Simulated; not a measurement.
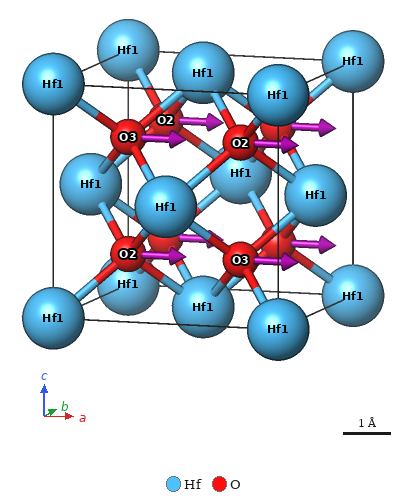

The lowest optical mode of crystalline HfO2, space group Fm-3m (No. 225), at the zone centre. Displacements are drawn as purple arrows; their common scale and sign are arbitrary. Style: ball-and-stick. Shown: the conventional cell (4 times the calculation's cell), slightly off an axis. Lengths and directions refer to the drawn axes.

Computed with DFT PBE, scalar-relativistic, plane waves, PAW.

Input file:
```yaml
crystal:
  lattice:
    - [0.0, 2.5488057759, 2.5488057759]
    - [2.5488057759, 0.0, 2.5488057759]
    - [2.5488057759, 2.5488057759, 0.0]
  atoms:
    - { symbol: Hf, position: [0.0, 0.0, 0.0] }
    - { symbol: O, position: [0.25, 0.25, 0.25] }
    - { symbol: O, position: [0.75, 0.75, 0.75] }
basis:
  ecutwfc: 420
kpoints:
  mp_grid: { grid: [8, 8, 8] }
hamiltonian:
  xc: pbe
scf:
  occupations: { method: fixed }
output:
  eigenvalues: true
phonons:
  method: dfpt
  dielectric: true
  rigid_motions: translations
  eigenvectors: true
```

Launched with:
```bash
dft run input.yaml --threads 1 --pin off --max-ram 2560MiB --backend cpu --events-out ev --progress --plain --runs-dir out
```

Frequencies are those without the non-analytic (LO–TO) term.

Q: Is the structure stable against all modes at this point?

A: Yes: this softest mode has a real frequency, and so have all others here. That speaks for this wave vector alone: the rest of the zone isn't judged here. This is the T₁u mode (triply degenerate; one member of the set is drawn) at 216 cm⁻¹, the lowest optical level, infrared-active by symmetry. The O sublattice moves against the Hf sublattice, along a; the kinetic energy is shared as O 85 %, Hf 15 %. Its infrared intensity is 78 (D/Å)²/amu for the set. The value is the transverse one; the longitudinal partner lies at 603 cm⁻¹.

The PBE phonon run behind this took 71 s of wall time on one thread of Intel Xeon at 2.5 GHz (Skylake/Cascade Lake), with a peak memory of 0.61 GiB. The host was shared with other jobs. The program was a development build.
